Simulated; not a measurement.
## Electronic structure of Ga₁₅FeHO₂₄ (cell with a defect) in real space

```cif
data_structure
_symmetry_space_group_name_H-M 'P 1'
_symmetry_Int_Tables_number 1
_cell_length_a 7.6396
_cell_length_b 7.7572
_cell_length_c 8.5192
_cell_angle_alpha 72.516
_cell_angle_beta 75.435
_cell_angle_gamma 67.184
_cell_volume 438.60
loop_
_atom_site_label
_atom_site_type_symbol
_atom_site_fract_x
_atom_site_fract_y
_atom_site_fract_z
_atom_site_occupancy
Fe1 Fe 0.89049 0.01593 0.46112 1
Ga1 Ga 0.03165 0.79005 0.16906 1
Ga2 Ga 0.28831 0.53716 0.91869 1
Ga3 Ga 0.53376 0.28460 0.66733 1
Ga4 Ga 0.45993 0.71932 0.32760 1
Ga5 Ga 0.71092 0.46173 0.08281 1
Ga6 Ga 0.95962 0.21282 0.82818 1
Ga7 Ga 0.21876 0.96923 0.57816 1
Ga8 Ga 0.59486 0.08477 0.07872 1
Ga9 Ga 0.84996 0.82137 0.84416 1
Ga10 Ga 0.09856 0.57531 0.59648 1
Ga11 Ga 0.33754 0.34313 0.33458 1
Ga12 Ga 0.65065 0.66636 0.66186 1
Ga13 Ga 0.89481 0.42751 0.40904 1
Ga14 Ga 0.14883 0.17558 0.15103 1
Ga15 Ga 0.39918 0.91579 0.91268 1
O1 O 0.07487 0.59081 0.82546 1
O2 O 0.32011 0.34940 0.56721 1
O3 O 0.54280 0.09949 0.31250 1
O4 O 0.81981 0.85075 0.06850 1
O5 O 0.17627 0.15358 0.92247 1
O6 O 0.42842 0.89979 0.68152 1
O7 O 0.67201 0.65995 0.42880 1
O8 O 0.92483 0.40666 0.17802 1
O9 O 0.84443 0.79868 0.61277 1
O10 O 0.08316 0.57050 0.34720 1
O11 O 0.33424 0.31773 0.09449 1
O12 O 0.58685 0.06516 0.84523 1
O13 O 0.40986 0.93560 0.14584 1
O14 O 0.65747 0.68226 0.90602 1
O15 O 0.91007 0.43292 0.65160 1
O16 O 0.15469 0.19067 0.40092 1
O17 O 0.74624 0.25651 0.99433 1
O18 O 0.99649 0.00521 0.74062 1
O19 O 0.24342 0.76177 0.49284 1
O20 O 0.49472 0.50885 0.24494 1
O21 O 0.49951 0.49297 0.75309 1
O22 O 0.74356 0.25853 0.50146 1
O23 O 0.00440 0.00088 0.24222 1
O24 O 0.24682 0.74451 0.00459 1
H1 H 0.65324 0.05658 0.37183 1
```

Spin-polarised.

The calculation used DFT PBE, scalar-relativistic, plane waves, PAW.

Core electrons are frozen (PAW), and the valence fields are smoothed inside the atomic spheres.

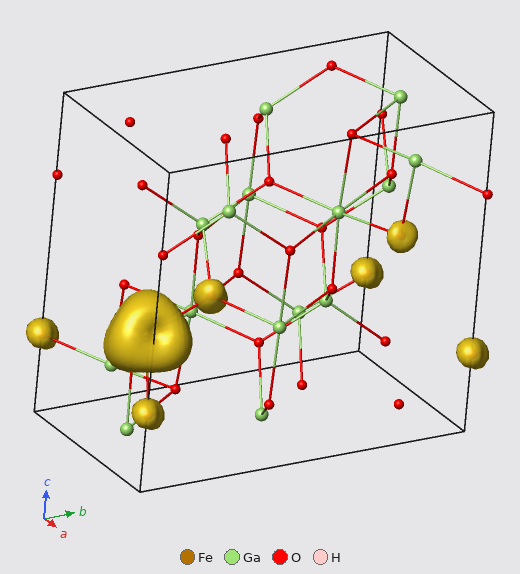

Figure 1. Isosurface of the magnetisation density (up minus down) at +0.1 e/Å³ (yellow), seen slightly off an axis. Sticks mark near contacts.

Question: Which atoms carry the moments, and with what signs?

Answer: The spin density sits on Fe: +3.1 μB in one cell of 41 atoms, with smaller moments on other sites: O (up to +0.11 μB): a single local moment. The cell of the calculation (41 atoms) carries 4.0 μB of net spin moment.

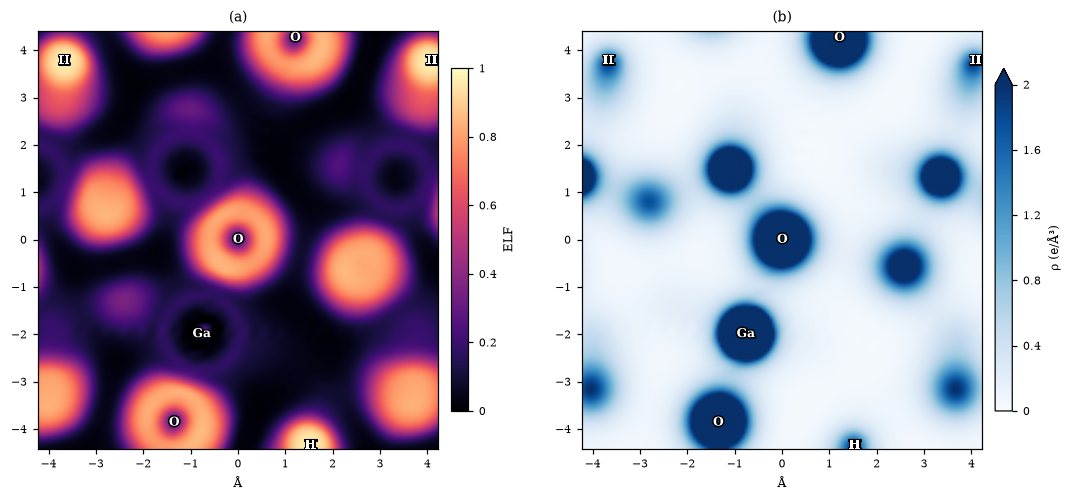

Figure 2. (a) electron localisation function; (b) valence pseudo-density on the (100) plane of the calculation cell.

Question: Interpret the plot.

Answer:
- Atoms in the plane: Ga, O and H.
- Atoms just off the plane (Ga, 0.4 Å away and O, 0.5 Å away) can leave unmarked features too.
- Ga–O (1.97 Å): ρ is about 0.64 e/Å³ halfway; the ELF peaks at about 0.85 in the valence shell of O, 0.6 Å from its nucleus, and is about 0.35 at the midpoint.
- Between the atoms the lowest density in this plane is 0.02 e/Å³.
- The ELF also peaks beside O, away from the bonds: non-bonding electrons, paired or unpaired.

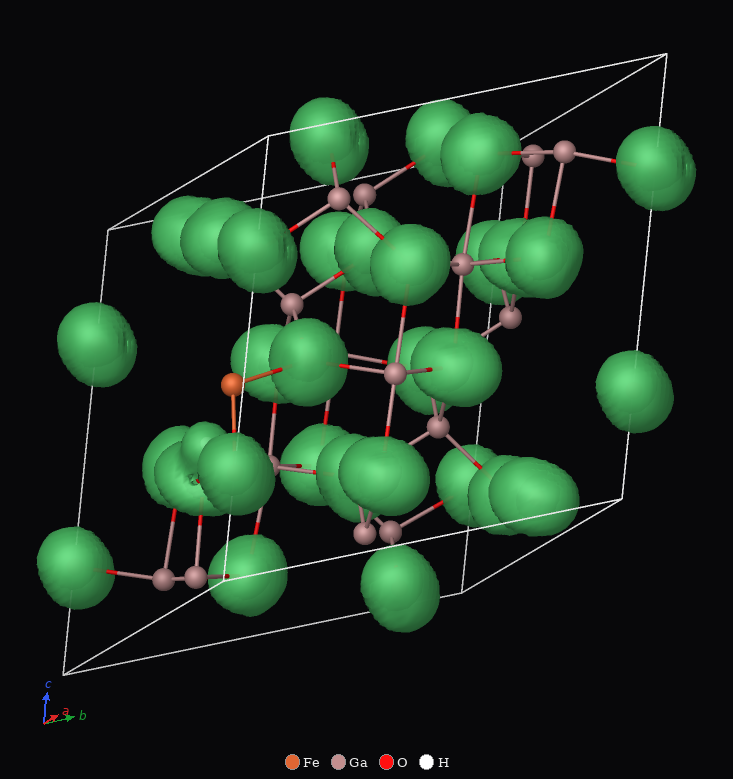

Figure 3. Isosurface of the electron localisation function at 0.75 (green), seen at an oblique angle. Only the valence region is drawn (cores and ρ < 0.01 e/Å³ removed). Sticks mark near contacts.

Question: Where are the electrons localised?

Answer: At this value the surface marks out 23 regions wrapped around O (the valence shell of each) and one joined region spread over several atoms (H, O), in which their bonds and any lone pairs are merged, counted in one cell of 41 atoms. Any copies at cell faces, edges or corners count once.


O–H (0.99 Å): the ELF climbs to about 0.95 towards the hydrogen, as it does in any bond to H (an ordinary covalent bond to hydrogen). Ga–O (1.84 Å): the ELF peaks at about 0.80 in the valence shell of O, 0.6 Å from its nucleus, and is about 0.40 at the midpoint.

Question: Does the calculation make it a metal, or give it a gap?

Answer: It is gapped, with a Kohn–Sham gap of 1.0 eV on the k-point mesh, an upper bound to the gap of this method.

Run time: the PBE relaxation behind this (41 atoms in its input) needed 4.2 min (wall time) on 8 threads of Arm Neoverse V2, with a peak memory of 3.7 GiB. Command: `dft run input.yaml --threads 8 --pin off --max-ram 22528MiB --backend cpu --events-out ev --progress --plain --runs-dir out`. The host was shared with other jobs. The program was a development build.
